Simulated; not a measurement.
## Mo3Si: 6 runs along one coordinate

System: Mo3Si (8 atoms in the cell).
Method: DFT PBE, scalar-relativistic, plane waves, PAW, no spin polarisation.

The 6 runs differ only in the geometry, by a shift of atoms along one path in a fixed cell. The shift s is measured from run 4: Mo4 moves along the Cartesian direction (0.00, 1.00, 0.00), and Si1, Si2, Mo3, Mo5, Mo6, Mo7 and Mo8 with it in fixed proportion. The structure derives from an entry of the Crystallography Open Database.

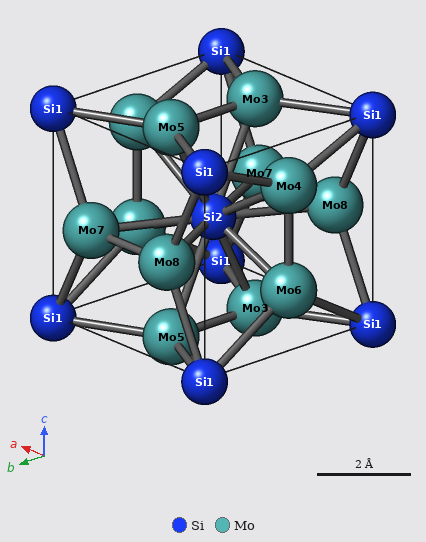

Figure 1. The structure of run 4 (ball-and-stick view of the cell of the calculation, set on other vectors, seen at an oblique angle; atoms are numbered from 1 in the order of the input). An atom can appear more than once, as a periodic image.

### Input of run 4
```yaml
crystal:
  lattice:
    - [4.9064535172, 0.0, 0.0]
    - [0.0, 4.9064535172, 0.0]
    - [0.0, 0.0, 4.9064535172]
  atoms:
    - { symbol: Si, position: [0.0, -0.0117707062, 0.0] }
    - { symbol: Si, position: [0.5, 0.4882292938, 0.5] }
    - { symbol: Mo, position: [0.25, -0.0173848181, 0.5] }
    - { symbol: Mo, position: [0.5, 0.7882149753, 0.0] }
    - { symbol: Mo, position: [0.75, -0.0173848181, 0.5] }
    - { symbol: Mo, position: [0.5, 0.2882149753, 0.0] }
    - { symbol: Mo, position: [0.0, 0.4826151819, 0.75] }
    - { symbol: Mo, position: [0.0, 0.4826151819, 0.25] }
basis:
  ecutwfc: 420
kpoints:
  mp_grid: { grid: [8, 8, 8] }
hamiltonian:
  xc: pbe
scf:
  occupations: { method: gaussian, width: 0.15 }
output:
  forces: true
  stress: true
  eigenvalues: true
```

Command:
```bash
dft run input.yaml --threads 2 --pin off --max-ram 5120MiB --backend cpu --events-out ev --progress --plain --runs-dir out
```

Run 3 differs from it as follows:
```diff
-    - { symbol: Si, position: [0.0, -0.0117707062, 0.0] }
-    - { symbol: Si, position: [0.5, 0.4882292938, 0.5] }
-    - { symbol: Mo, position: [0.25, -0.0173848181, 0.5] }
-    - { symbol: Mo, position: [0.5, 0.7882149753, 0.0] }
-    - { symbol: Mo, position: [0.75, -0.0173848181, 0.5] }
-    - { symbol: Mo, position: [0.5, 0.2882149753, 0.0] }
-    - { symbol: Mo, position: [0.0, 0.4826151819, 0.75] }
-    - { symbol: Mo, position: [0.0, 0.4826151819, 0.25] }
+    - { symbol: Si, position: [0.0, -0.0047082825, 0.0] }
+    - { symbol: Si, position: [0.5, 0.4952917175, 0.5] }
+    - { symbol: Mo, position: [0.25, -0.0069539272, 0.5] }
+    - { symbol: Mo, position: [0.5, 0.7652859901, 0.0] }
+    - { symbol: Mo, position: [0.75, -0.0069539272, 0.5] }
+    - { symbol: Mo, position: [0.5, 0.2652859901, 0.0] }
+    - { symbol: Mo, position: [0.0, 0.4930460728, 0.75] }
+    - { symbol: Mo, position: [0.0, 0.4930460728, 0.25] }
```

### Results, with one run withheld

| run | shift s of Mo4 (Å) | free energy per atom, from the lowest run given (meV) | pressure (GPa) | force along the path (eV/Å) |
| --- | --- | --- | --- | --- |
| 1 | −0.4875 | 93.22 | 3.16 | 6.818 |
| 2 | −0.3375 | 0.00 | 0.85 | 3.154 |
| 3 | −0.1125 | ? | ? | ? |
| 4 | 0.0000 | 16.85 | 1.30 | −4.041 |
| 5 | 0.0375 | 37.94 | 1.84 | −4.964 |
| 6 | 0.0750 | 63.40 | 2.46 | −5.899 |

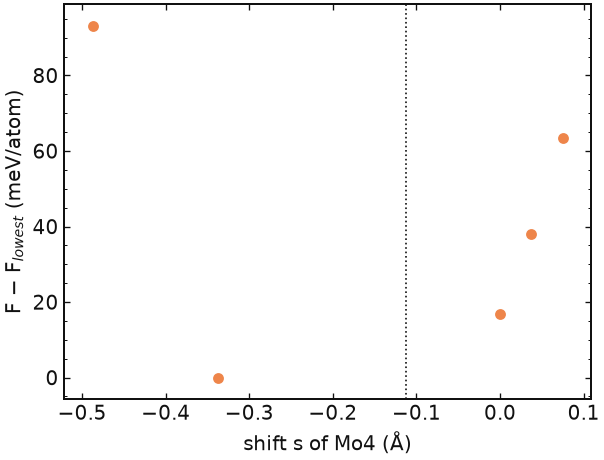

Figure 2. Free energy per atom of the runs given; the dotted line marks run 3.

Fit the runs given and predict run 3.

A cubic polynomial in the coordinate, fitted to the 5 runs given, misses them by at most 0.15 meV per atom. With x = s + 0.1425, it reads F = −28.712 + 121.76 x + 1382.6 x² + 15.332 x³ (meV per atom). At run 3 it gives −23.81 meV per atom, and the run itself gives −21.83. The slope of the fit gives a force −dF/ds of −1.638 eV/Å along the path (summed over the atoms that move), and the printed forces give −1.536 eV/Å. The fit has its minimum at s = −0.1866 Å. The fit misses that run by 1.98 meV per atom.

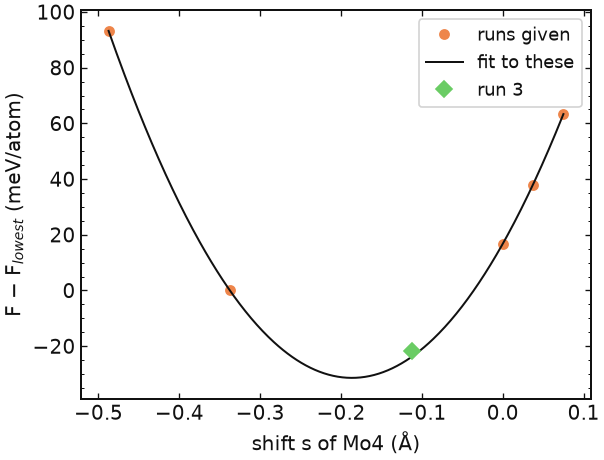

Figure 3. The fit and the withheld run.

### Output, shortened to warnings, some set-up lines, iterations and results (run 3)
```
Basis set: ecut = 420 eV, 2325 PW (Γ), exchange–correlation on 72×72×72 points (8 copies of the dense FFT grid, shifted against one another)
Symmetry: 8 space group operations
k-points: 75 of 512 (time reversal used)
Initial density: superposition of atomic densities (neutral atoms: chi_scale 0, normalization atom), corrected by the library's trained network
[...]
SCF iter   1: F=—  HF=-31010.261364 eV  |F-HF|=—  |Δ(HF+E_count)|=         —  Δρ=4.77e-3  dr2=1.45e-2  ethr=1.77e-3  ⟨swp⟩=5.3  Hψ=14109  notcnv=0
SCF iter   2: F=—  HF=-31010.261813 eV  |F-HF|=—  |Δ(HF+E_count)|=   4.49e-4  Δρ=2.66e-3  dr2=4.60e-3  ethr=1.57e-5  ⟨swp⟩=1.9  Hψ=5597  notcnv=0
SCF iter   3: F=—  HF=-31010.261386 eV  |F-HF|=—  |Δ(HF+E_count)|=   4.28e-4  Δρ=3.32e-4  dr2=5.75e-5  ethr=5.00e-6  ⟨swp⟩=2.9  Hψ=7450  notcnv=0
SCF iter   4: F=—  HF=-31010.261385 eV  |F-HF|=—  |Δ(HF+E_count)|=   6.63e-7  Δρ=6.57e-5  dr2=3.62e-6  ethr=6.25e-8  ⟨swp⟩=2.8  Hψ=7962  notcnv=0
SCF iter   5: F=-31010.261385 eV  HF=-31010.261385 eV  |F-HF|=3.04e-9  |Δ(HF+E_count)|=   2.72e-7  Δρ=1.17e-5  dr2=8.15e-8  ethr=3.93e-9  ⟨swp⟩=2.2  Hψ=5843  notcnv=0
SCF iter   6: F=-31010.261385 eV  HF=-31010.261385 eV  |F-HF|=4.55e-10  |Δ(HF+E_count)|=   1.26e-8  Δρ=1.90e-6  dr2=1.92e-9  ethr=8.86e-11  ⟨swp⟩=6.4  Hψ=15868  notcnv=0
SCF 1 converged in 6 iterations: F = -31010.261385 eV  dr2 = 1.92e-9
SCF converged after 6 iterations
Free energy (F): -31010.261385 eV
Harris-Foulkes:  -31010.261385 eV  (|F-HF|=4.55e-10)
Internal energy: -31010.212196 eV  (E = F + TS)
E sigma→0 (E₀):  -31010.236790 eV
Entropy (-TS):   -0.049189 eV (-6.149 meV/atom)
Fermi energy:    19.501063 eV
--- Per-component energies (eV) ---
  E_band       = -364.493810
  E_kinetic    = 2742.969329
  E_local      = -5563.684111  (includes V_loc(G=0)·N_el)
  E_nonlocal   = 908.186223
  E_hartree    = 1947.325373
  E_xc         = -1217.217463
  E_vxc        = -1475.767173  (∫ρ·V_xc dr)
  E_paw        = -20234.773980  (= ΣΔE_a)
  E_vpaw       = -870.849415  (= ΣTr[D̂ρ^β])
  E_aug_tail   = 0.000332  (compensation charges beyond the density's cutoff)
  E_ewald      = -9593.017899
  E_smearing   = -0.049189  (= −TS)
  E_closure    = -0.000000  (closes the sum)
  Σ components = -31010.261385   (vs F -31010.261385, Δ=0.00e0)
--- Forces (eV/Å), atoms counted from 1 ---
  atom   1  Si     0.00000000     0.04720032     0.00000000
  atom   2  Si    -0.00000000     0.04720032     0.00000000
  atom   3  Mo    -0.00400294     0.24267405     0.00000000
  atom   4  Mo    -0.00000000    -0.53255197     0.00000000
  atom   5  Mo     0.00400294     0.24267405     0.00000000
  atom   6  Mo     0.00000000    -0.53255197     0.00000000
  atom   7  Mo     0.00000000     0.24267405    -0.00400294
  atom   8  Mo     0.00000000     0.24267405     0.00400294
  max |Σ_I F_I| component: 7.09e-6 eV/Å
--- Stress (GPa, compression-positive) ---
        0.253984       0.000000       0.000000
        0.000000       0.199210       0.000000
        0.000000       0.000000       0.253984
  P = ⅓ Tr σ = 0.2357 GPa (2.357 kbar)
```

Run times: 6 timed runs behind this (PBE single point; inputs of 8 atoms) needed 43 to 58 s of wall time each (median 53 s), on 2 threads of AMD EPYC 7571. The hosts were shared, so the times are rough. The program was a development build.
